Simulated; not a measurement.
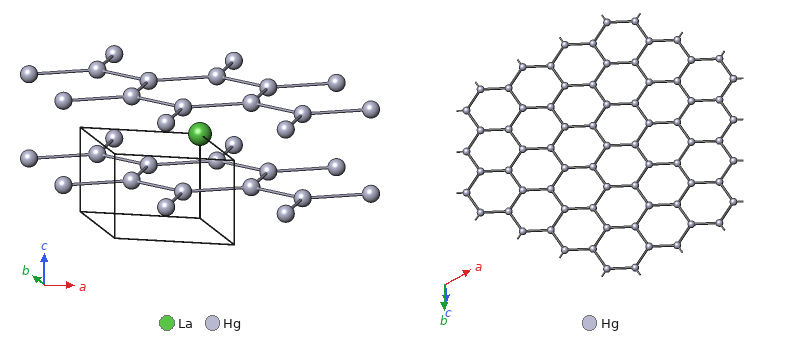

Left: the structure. Right: its underlying net. Nodes are coloured by element. One layer is drawn. Short stubs are edges that leave the cut-out.

LaHg₂ (space group P6/mmm, No. 191). Coordinates: the input geometry of an electronic-structure calculation (not necessarily at equilibrium).

Bonds are taken as Hg–Hg below 3.2 Å; La is left out of the net, as the electropositive filling of the structure; no other contact counts. Atoms with one bond or none are removed and atoms with two bonds are replaced by edges, until no such atom is left.

The result is a uninodal 3-connected, two-periodic (layers) net: Hg is a 3-connected node. It is the hcb net, known from graphene. The layers lie parallel to (001).

```tsv
node	links	point symbol	coordination sequence
Hg	3	6³	3 6 9 12 15 18 21 24
```

Time and hardware: the calculation behind this (3 atoms in its input) took 3.1 min of wall time on one thread of Arm Neoverse V1, with a peak memory of 1.1 GiB. The host was shared, and the program was a development build.
